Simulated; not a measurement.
# A series of single points on C

System: C (P3m1, 8 atoms in the cell).
Method: DFT PBE, scalar-relativistic, plane waves, PAW, no spin polarisation.

The 7 runs differ only in the geometry, by a shift of atoms along one path in a fixed cell. The shift s is measured from run 4: C4 moves along the Cartesian direction (0.00, 0.00, −1.00), and C3, C5, C6, C7 and C8 with it in fixed proportion. The structure derives from an entry of the Crystallography Open Database.

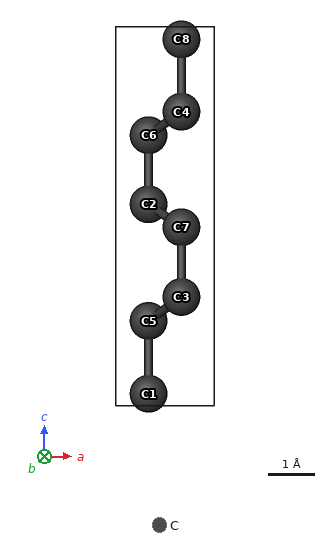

Figure 1. The structure of run 4 (ball-and-stick view of the cell of the calculation, along the b axis; atoms are numbered from 1 in the order of the input).

### Input of run 4
```yaml
crystal:
  lattice:
    - [2.5115635512, 0.0, 0.0]
    - [-1.2557817756, 2.1750778385, 0.0]
    - [0.0, 0.0, 8.3607135973]
  atoms:
    - { symbol: C, position: [0.3333333333, 0.6666666667, 0.0313659012] }
    - { symbol: C, position: [0.3333333333, 0.6666666667, 0.5313659012] }
    - { symbol: C, position: [0.6666666667, 0.3333333333, 0.2867482169] }
    - { symbol: C, position: [0.6666666667, 0.3333333333, 0.7759835855] }
    - { symbol: C, position: [0.3333333333, 0.6666666667, 0.2236183997] }
    - { symbol: C, position: [0.3333333333, 0.6666666667, 0.7136497979] }
    - { symbol: C, position: [0.6666666667, 0.3333333333, 0.470665371] }
    - { symbol: C, position: [0.6666666667, 0.3333333333, 0.9666028266] }
basis:
  ecutwfc: 420
kpoints:
  mp_grid: { grid: [12, 12, 4] }
hamiltonian:
  xc: pbe
scf:
  occupations: { method: gaussian, width: 0.05 }
output:
  forces: true
  stress: true
  eigenvalues: true
```

Command:
```bash
dft run input.yaml --threads 2 --pin off --max-ram 5120MiB --backend cpu --events-out ev --progress --plain --runs-dir out
```

Lattice vectors (Å) and fractional positions of run 4:
```
   2.511564    0.000000    0.000000
  -1.255782    2.175078    0.000000
   0.000000    0.000000    8.360714
C   0.333333  0.666667  0.031366
C   0.333333  0.666667  0.531366
C   0.666667  0.333333  0.286748
C   0.666667  0.333333  0.775984
C   0.333333  0.666667  0.223618
C   0.333333  0.666667  0.713650
C   0.666667  0.333333  0.470665
C   0.666667  0.333333  0.966603
```

Run 3 differs from it as follows:
```diff
-    - { symbol: C, position: [0.6666666667, 0.3333333333, 0.2867482169] }
-    - { symbol: C, position: [0.6666666667, 0.3333333333, 0.7759835855] }
-    - { symbol: C, position: [0.3333333333, 0.6666666667, 0.2236183997] }
-    - { symbol: C, position: [0.3333333333, 0.6666666667, 0.7136497979] }
-    - { symbol: C, position: [0.6666666667, 0.3333333333, 0.470665371] }
-    - { symbol: C, position: [0.6666666667, 0.3333333333, 0.9666028266] }
+    - { symbol: C, position: [0.6666666667, 0.3333333333, 0.2831600064] }
+    - { symbol: C, position: [0.6666666667, 0.3333333333, 0.779571796] }
+    - { symbol: C, position: [0.3333333333, 0.6666666667, 0.2202955324] }
+    - { symbol: C, position: [0.3333333333, 0.6666666667, 0.7169726652] }
+    - { symbol: C, position: [0.6666666667, 0.3333333333, 0.4693111895] }
+    - { symbol: C, position: [0.6666666667, 0.3333333333, 0.9679570081] }
```

### Results, with one run withheld

| run | shift s of C4 (Å) | free energy per atom, from the lowest run given (meV) | pressure (GPa) | gap on the mesh (eV) | force along the path (eV/Å) |
| --- | --- | --- | --- | --- | --- |
| 1 | −0.1650 | 68.35 | 4.17 | 3.32 | 10.761 |
| 2 | −0.1050 | 8.59 | 1.03 | 3.35 | 5.244 |
| 3 | −0.0300 | ? | ? | ? | ? |
| 4 | 0.0000 | 0.00 | 0.58 | 3.35 | −3.918 |
| 5 | 0.0300 | 19.68 | 1.62 | 3.34 | −6.587 |
| 6 | 0.0450 | 33.30 | 2.33 | 3.34 | −7.951 |
| 7 | 0.0600 | 49.51 | 3.18 | 3.33 | −9.341 |

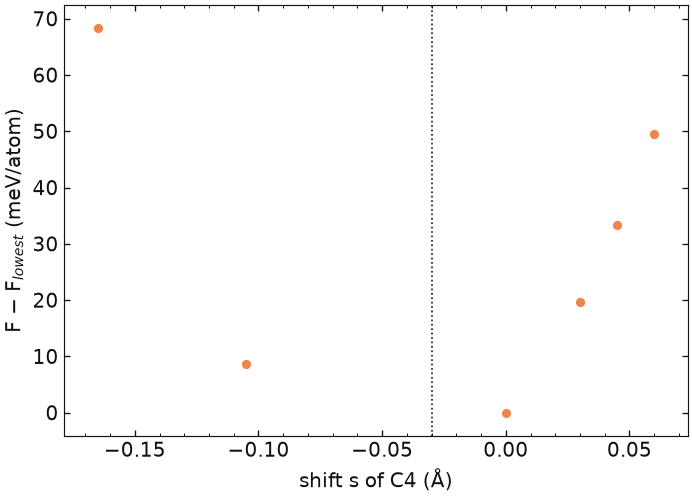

Figure 2. Free energy per atom of the runs given; the dotted line marks run 3.

Fit the runs given and predict run 3.

A cubic polynomial in the coordinate, fitted to the 6 runs given, misses them by at most 0.08 meV per atom. With x = s + 0.0225, it reads F = −8.4528 + 248.35 x + 5506.8 x² − 125.41 x³ (meV per atom). At run 3 it gives −10.01 meV per atom, and the run itself gives −9.77. The slope of the fit gives a force −dF/ds of −1.326 eV/Å along the path (summed over the atoms that move), and the printed forces give −1.300 eV/Å. The fit has its minimum at s = −0.0450 Å. The gap on the mesh lies between 3.32 eV (run 1) and 3.35 eV (run 3); run 3 has 3.35 eV. These are gaps of this functional on this mesh, which can miss the band edges; they aren't the measured gap.

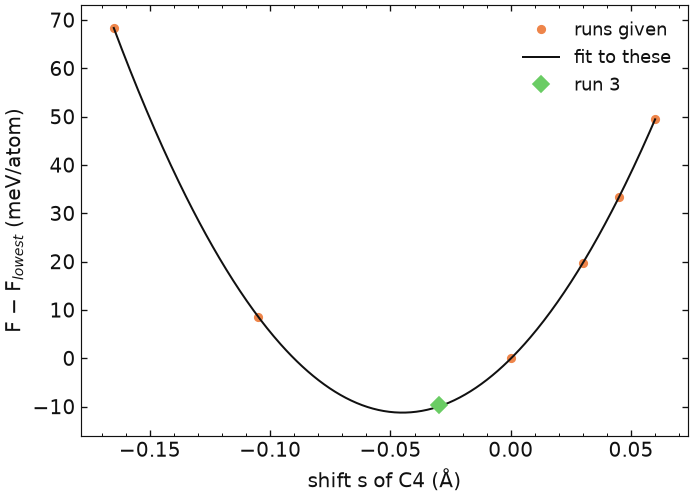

Figure 3. The fit and the withheld run.

### Output, shortened to warnings, some set-up lines, iterations and results (run 3)
```
Basis set: ecut = 420 eV, 885 PW (Γ), exchange–correlation on 36×36×120 points (8 copies of the dense FFT grid, shifted against one another)
Symmetry: 6 space group operations
k-points: 69 of 576 (time reversal used)
Initial density: superposition of atomic densities (neutral atoms: chi_scale 0, normalization atom), corrected by the library's trained network
[...]
SCF iter   1: F=—  HF=-2006.257673 eV  |F-HF|=—  |Δ(HF+E_count)|=         —  Δρ=3.85e-3  dr2=3.47e-3  ethr=1.77e-3  ⟨swp⟩=5.8  Hψ=7924  notcnv=0  defer=14
SCF iter   2: F=—  HF=-2006.256897 eV  |F-HF|=—  |Δ(HF+E_count)|=   7.75e-4  Δρ=1.71e-3  dr2=5.30e-4  ethr=1.08e-5  ⟨swp⟩=2.5  Hψ=3279  notcnv=0  defer=54
SCF iter   3: F=—  HF=-2006.257005 eV  |F-HF|=—  |Δ(HF+E_count)|=   1.08e-4  Δρ=2.31e-4  dr2=6.19e-6  ethr=1.66e-6  ⟨swp⟩=2.3  Hψ=2441  notcnv=0  defer=14
SCF iter   4: F=—  HF=-2006.257015 eV  |F-HF|=—  |Δ(HF+E_count)|=   9.54e-6  Δρ=2.47e-5  dr2=5.27e-7  ethr=1.94e-8  ⟨swp⟩=2.1  Hψ=2468  notcnv=0  defer=14
SCF iter   5: F=-2006.257014 eV  HF=-2006.257014 eV  |F-HF|=4.19e-10  |Δ(HF+E_count)|=   9.95e-8  Δρ=4.54e-6  dr2=7.21e-9  ethr=1.65e-9  ⟨swp⟩=2.2  Hψ=2284  notcnv=0  defer=14
SCF iter   6: F=-2006.257014 eV  HF=-2006.257014 eV  |F-HF|=9.44e-11  |Δ(HF+E_count)|=   2.21e-9  Δρ=1.29e-6  dr2=5.95e-10  ethr=2.25e-11  ⟨swp⟩=4.8  Hψ=5535  notcnv=0
SCF 1 converged in 6 iterations: F = -2006.257014 eV  dr2 = 5.95e-10
SCF converged after 6 iterations
Free energy (F): -2006.257014 eV
Harris-Foulkes:  -2006.257014 eV  (|F-HF|=9.44e-11)
Internal energy: -2006.257014 eV  (E = F + TS)
E sigma→0 (E₀):  -2006.257014 eV
Fermi energy:    15.159580 eV
--- Per-component energies (eV) ---
  E_band       = 136.361593
  E_kinetic    = 736.518637
  E_local      = -495.619727  (includes V_loc(G=0)·N_el)
  E_nonlocal   = 213.131054
  E_hartree    = 109.383841
  E_xc         = -389.363396
  E_vxc        = -483.357026  (∫ρ·V_xc dr)
  E_paw        = -793.596466  (= ΣΔE_a)
  E_vpaw       = -53.079099  (= ΣTr[D̂ρ^β])
  E_aug_tail   = 0.000068  (compensation charges beyond the density's cutoff)
  E_ewald      = -1386.711025
  E_smearing   = -0.000000  (= −TS)
  E_closure    = 0.000000  (closes the sum)
  Σ components = -2006.257014   (vs F -2006.257014, Δ=0.00e0)
--- Forces (eV/Å), atoms counted from 1 ---
  atom   1  C      0.00000000    -0.00000000    -0.00930587
  atom   2  C      0.00000000    -0.00000000    -0.00959399
  atom   3  C     -0.00000000     0.00000000    -0.32877238
  atom   4  C      0.00000000     0.00000000     0.32133283
  atom   5  C      0.00000000    -0.00000000    -0.29006246
  atom   6  C      0.00000000    -0.00000000     0.31221452
  atom   7  C      0.00000000     0.00000000    -0.12058311
  atom   8  C      0.00000000     0.00000000     0.12477494
  max |Σ_I F_I| component: 4.48e-6 eV/Å
--- Stress (GPa, compression-positive) ---
       -0.001187       0.000000      -0.000000
        0.000000      -0.001187      -0.000000
       -0.000000       0.000000       0.192359
  P = ⅓ Tr σ = 0.0633 GPa (0.633 kbar)
```

Timing: 7 timed runs behind this (PBE single point; inputs of 8 atoms) needed 3.7 to 5.4 s of wall time each (median 4.6 s), on 2 threads of Intel Xeon Platinum 8259CL (Skylake/Cascade Lake). The hosts were shared with other jobs. The program was a development build.
